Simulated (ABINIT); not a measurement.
# La (Im-3m) in ABINIT: equation of state

How stiff is La in PBE, and what volume does it want? The cell is scaled to several volumes.

Everything below comes from runs of ABINIT 10.8.3 (patched build). Logs are shortened: lines on timing, memory, paths and dates and some standing lists are left out, and cuts for length are marked. The log counts tension as positive stress, the text compression.

## Step 1: The crystal as given

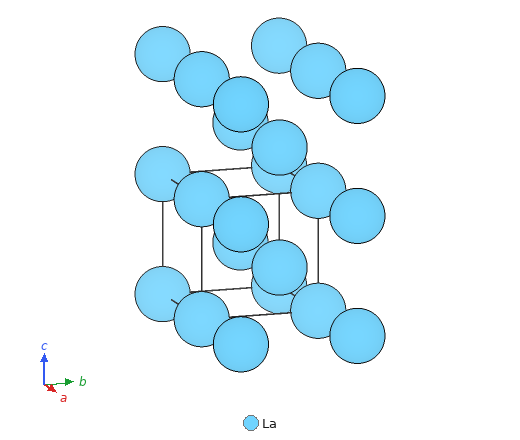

The structure, seen slightly off an axis (lanthanum blue).

This isn't the form of La at room conditions, which is double hcp.

## Step 2: Equation of state, PBE

run.abi

```
# Datasets: one volume each
ndtset 7
getwfk -1
scalecart1 3*0.9795861087
scalecart2 3*0.9864848297
scalecart3 3*0.9932883884
scalecart4 3*1.0000000000
scalecart5 3*1.0066227096
scalecart6 3*1.0131594038
scalecart7 3*1.0196128224

# Pseudopotentials
pp_dirpath "./"
pseudos "La.GGA_PBE-JTH.xml"

# Structure
acell 3*1.0 Angstrom
rprim
    -2.1238310710     2.1238310710     2.1238310710
     2.1238310710    -2.1238310710     2.1238310710
     2.1238310710     2.1238310710    -2.1238310710
ntypat 1
znucl 57
natom 1
typat 1
xred
     0.0000000000     0.0000000000     0.0000000000

# Plane-wave basis
ecut 20.0
pawecutdg 40.0

# k points
kptopt 1
ngkpt 9 9 9
nshiftk 1
shiftk 0.0 0.0 0.0

# Exchange and correlation
ixc 11

# Bands and occupations
nband 13
occopt 3
tsmear 0.00183747

# SCF cycle
nstep 100
tolvrs 1.0e-9

# Output
iomode 3
prtwf 1
prtden 0
prteig 0
prtebands 0
enunit 1
```

Potentials or basis: JTH PAW PBE v2.0.

On the command line:

```console
abinit run.abi > log 2>&1
```

run.abo:

```text
.Version 10.8.3 of ABINIT
 DATASET    1 : space group Im -3 m (#229); Bravais cI (body-center cubic)
================================================================================
 Values of the parameters that define the memory need for DATASET  1.
     intxc =       0    ionmov =       0      iscf =      17    lmnmax =      32
     lnmax =       8     mgfft =      30  mpssoang =       4    mqgrid =    3001
     natom =       1  nloc_mem =       2    nspden =       1   nspinor =       1
    nsppol =       1      nsym =      48    n1xccc =       1    ntypat =       1
    occopt =       3   xclevel =       2
       mpw =        1048          nfft =       27000          nkpt =          35
 PAW method is used; the additional fine FFT grid is defined by:
   mgfftf=        40    nfftf =     64000
================================================================================
================================================================================
[... 71 lines left out ...]
 DATASET    7 : space group Im -3 m (#229); Bravais cI (body-center cubic)
================================================================================
 Values of the parameters that define the memory need for DATASET  7.
     intxc =       0    ionmov =       0      iscf =      17    lmnmax =      32
     lnmax =       8     mgfft =      30  mpssoang =       4    mqgrid =    3001
     natom =       1  nloc_mem =       2    nspden =       1   nspinor =       1
    nsppol =       1      nsym =      48    n1xccc =       1    ntypat =       1
    occopt =       3   xclevel =       2
       mpw =        1183          nfft =       27000          nkpt =          35
 PAW method is used; the additional fine FFT grid is defined by:
   mgfftf=        45    nfftf =     91125
================================================================================
================================================================================

--------------------------------------------------------------------------------
------------- Echo of variables that govern the present computation ------------
--------------------------------------------------------------------------------
 -outvars: echo values of preprocessed input variables --------
            acell      1.8897261259E+00  1.8897261259E+00  1.8897261259E+00 Bohr
              amu      1.38905500E+02
             ecut      2.00000000E+01 Hartree
           enunit           1
           getwfk          -1
              ixc          11
           jdtset        1    2    3    4    5    6    7
         kptrlatt        9    0    0      0    9    0      0    0    9
          kptrlen1     6.12864678E+01
          kptrlen2     6.17180769E+01
          kptrlen3     6.21437323E+01
          kptrlen4     6.25636351E+01
          kptrlen5     6.29779759E+01
          kptrlen6     6.33869352E+01
          kptrlen7     6.37906845E+01
            natom           1
            nband          13
           ndtset           7
            ngfft          30      30      30
          ngfftdg1         40      40      40
          ngfftdg2         40      40      40
          ngfftdg3         40      40      40
          ngfftdg4         40      40      40
          ngfftdg5         40      40      40
          ngfftdg6         45      45      45
          ngfftdg7         45      45      45
             nkpt          35
            nstep         100
             nsym          48
           ntypat           1
           occopt           3
        pawecutdg      4.00000000E+01 Hartree
         pawxcdev           0
           prtden           0
        prtebands           0
           prteig           0
            rprim1    -2.0804754144E+00  2.0804754144E+00  2.0804754144E+00
                       2.0804754144E+00 -2.0804754144E+00  2.0804754144E+00
                       2.0804754144E+00  2.0804754144E+00 -2.0804754144E+00
            rprim2    -2.0951271324E+00  2.0951271324E+00  2.0951271324E+00
                       2.0951271324E+00 -2.0951271324E+00  2.0951271324E+00
                       2.0951271324E+00  2.0951271324E+00 -2.0951271324E+00
            rprim3    -2.1095767417E+00  2.1095767417E+00  2.1095767417E+00
                       2.1095767417E+00 -2.1095767417E+00  2.1095767417E+00
                       2.1095767417E+00  2.1095767417E+00 -2.1095767417E+00
            rprim4    -2.1238310710E+00  2.1238310710E+00  2.1238310710E+00
                       2.1238310710E+00 -2.1238310710E+00  2.1238310710E+00
                       2.1238310710E+00  2.1238310710E+00 -2.1238310710E+00
            rprim5    -2.1378965874E+00  2.1378965874E+00  2.1378965874E+00
                       2.1378965874E+00 -2.1378965874E+00  2.1378965874E+00
                       2.1378965874E+00  2.1378965874E+00 -2.1378965874E+00
            rprim6    -2.1517794217E+00  2.1517794217E+00  2.1517794217E+00
                       2.1517794217E+00 -2.1517794217E+00  2.1517794217E+00
                       2.1517794217E+00  2.1517794217E+00 -2.1517794217E+00
            rprim7    -2.1654853926E+00  2.1654853926E+00  2.1654853926E+00
                       2.1654853926E+00 -2.1654853926E+00  2.1654853926E+00
                       2.1654853926E+00  2.1654853926E+00 -2.1654853926E+00
          spgroup         229
           tolvrs      1.00000000E-09
           tsmear      1.83747000E-03 Hartree
            typat      1
           useylm           1
            znucl       57.00000

================================================================================

 chkinp: Checking input parameters for consistency, jdtset=   1.

 chkinp: Checking input parameters for consistency, jdtset=   2.

 chkinp: Checking input parameters for consistency, jdtset=   3.

 chkinp: Checking input parameters for consistency, jdtset=   4.
[... 31 lines left out ...]
 getcut: wavevector=  0.0000  0.0000  0.0000  ngfft=  30  30  30
         ecut(hartree)=     20.000   => boxcut(ratio)=   2.18836

 Fine grid specifications (used for densities):

 getcut: wavevector=  0.0000  0.0000  0.0000  ngfft=  40  40  40
         ecut(hartree)=     40.000   => boxcut(ratio)=   2.06450

--- Pseudopotential description ------------------------------------------------
- pspini: atom type   1  psp file is ./La.GGA_PBE-JTH.xml
 Pseudopotential format is: paw10
 basis_size (lnmax)=  8 (lmn_size= 32), orbitals=   0   0   1   1   2   2   3   3
 Spheres core radius: rc_sph= 2.51647158
 Shapefunction is SIN type: shapef(r)=[sin(pi*r/rshp)/(pi*r/rshp)]**2
 Radius for shape functions =  1.95079210
 Compensation charge density is not taken into account in XC energy/potential

   6.99048521E+02                                ecore*ucvol(ha*bohr**3)
--------------------------------------------------------------------------------

[... 7 lines left out ...]

     iter   Etot(hartree)      deltaE(h)  residm     nres2
 ETOT  1  -31.924606265015    -3.192E+01 1.663E-01 7.931E-01
 ETOT  2  -32.002059039721    -7.745E-02 5.046E-03 1.448E-01
 ETOT  3  -32.001976194216     8.285E-05 1.165E-03 3.773E-02
 ETOT  4  -32.001948726053     2.747E-05 1.124E-03 1.311E-04
 ETOT  5  -32.001950887430    -2.161E-06 2.284E-04 5.594E-05
 ETOT  6  -32.001950987106    -9.968E-08 9.068E-05 2.519E-06
 ETOT  7  -32.001950975866     1.124E-08 1.760E-04 1.998E-07
 ETOT  8  -32.001950975277     5.889E-10 1.164E-04 6.069E-08
 ETOT  9  -32.001950975302    -2.495E-11 6.031E-05 2.645E-10
[... 1135 lines left out ...]
 Cartesian components of stress tensor (hartree/bohr^3)
  sigma(1 1)=  6.13850545E-05  sigma(3 2)=  0.00000000E+00
  sigma(2 2)=  6.13850545E-05  sigma(3 1)=  0.00000000E+00
  sigma(3 3)=  6.13850545E-05  sigma(2 1)=  0.00000000E+00

-Cartesian components of stress tensor (GPa)         [Pressure= -1.8060E+00 GPa]
- sigma(1 1)=  1.80601066E+00  sigma(3 2)=  0.00000000E+00
- sigma(2 2)=  1.80601066E+00  sigma(3 1)=  0.00000000E+00
- sigma(3 3)=  1.80601066E+00  sigma(2 1)=  0.00000000E+00

== END DATASET(S) ==============================================================
================================================================================

 -outvars: echo values of variables after computation  --------
            acell      1.8897261259E+00  1.8897261259E+00  1.8897261259E+00 Bohr
           etotal1    -3.2001950975E+01
           etotal2    -3.2002113000E+01
           etotal3    -3.2002177546E+01
           etotal4    -3.2002150594E+01
           etotal5    -3.2002035179E+01
           etotal6    -3.2001829776E+01
           etotal7    -3.2001552843E+01
            fcart1    -0.0000000000E+00 -0.0000000000E+00 -0.0000000000E+00
            fcart2    -0.0000000000E+00 -0.0000000000E+00 -0.0000000000E+00
            fcart3    -0.0000000000E+00 -0.0000000000E+00 -0.0000000000E+00
            fcart4    -0.0000000000E+00 -0.0000000000E+00 -0.0000000000E+00
            fcart5    -0.0000000000E+00 -0.0000000000E+00 -0.0000000000E+00
            fcart6    -0.0000000000E+00 -0.0000000000E+00 -0.0000000000E+00
            fcart7    -0.0000000000E+00 -0.0000000000E+00 -0.0000000000E+00
            rprim1    -2.0804754144E+00  2.0804754144E+00  2.0804754144E+00
                       2.0804754144E+00 -2.0804754144E+00  2.0804754144E+00
                       2.0804754144E+00  2.0804754144E+00 -2.0804754144E+00
            rprim2    -2.0951271324E+00  2.0951271324E+00  2.0951271324E+00
                       2.0951271324E+00 -2.0951271324E+00  2.0951271324E+00
                       2.0951271324E+00  2.0951271324E+00 -2.0951271324E+00
            rprim3    -2.1095767417E+00  2.1095767417E+00  2.1095767417E+00
                       2.1095767417E+00 -2.1095767417E+00  2.1095767417E+00
[... 9 lines left out ...]
                       2.1517794217E+00  2.1517794217E+00 -2.1517794217E+00
            rprim7    -2.1654853926E+00  2.1654853926E+00  2.1654853926E+00
                       2.1654853926E+00 -2.1654853926E+00  2.1654853926E+00
                       2.1654853926E+00  2.1654853926E+00 -2.1654853926E+00
           strten1    -4.0276391902E-05 -4.0276391902E-05 -4.0276391902E-05
                       0.0000000000E+00  0.0000000000E+00  0.0000000000E+00
           strten2    -2.0501805654E-05 -2.0501805654E-05 -2.0501805654E-05
                       0.0000000000E+00  0.0000000000E+00  0.0000000000E+00
           strten3    -2.5942031921E-06 -2.5942031921E-06 -2.5942031921E-06
                       0.0000000000E+00  0.0000000000E+00  0.0000000000E+00
           strten4     1.5012390652E-05  1.5012390652E-05  1.5012390652E-05
                       0.0000000000E+00  0.0000000000E+00  0.0000000000E+00
           strten5     3.1661463558E-05  3.1661463558E-05  3.1661463558E-05
                       0.0000000000E+00  0.0000000000E+00  0.0000000000E+00
           strten6     4.7725086064E-05  4.7725086064E-05  4.7725086064E-05
                       0.0000000000E+00  0.0000000000E+00  0.0000000000E+00
           strten7     6.1385054504E-05  6.1385054504E-05  6.1385054504E-05
                       0.0000000000E+00  0.0000000000E+00  0.0000000000E+00
 Calculation completed.
```

Wall time 2.5 min (1 thread of Arm Neoverse N1, shared host); peak memory 0.16 GiB.

What came out:

| Quantity | Value |
| --- | --- |
| Equilibrium volume | 37.70 Å³/atom (rough: see the caveat) |
| Bulk modulus | 26 GPa (rough) |

Energy against volume, from the lowest point:
```csv
volume (Å³/atom),energy (meV/atom)
36.020,6.17
36.787,1.76
37.553,0.00
38.320,0.73
39.086,3.87
39.852,9.46
40.619,17.00
```

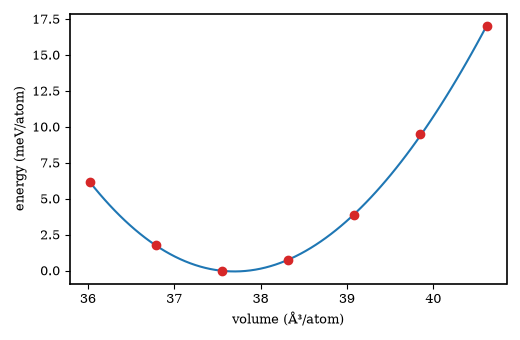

E(V) and its fit.

Caveat: pressures at fixed basis lie under the slope of the energies; the fit is doubtful: noisy points or a state that changes with volume. Spin-orbit coupling is left out, which matters for the levels of La.
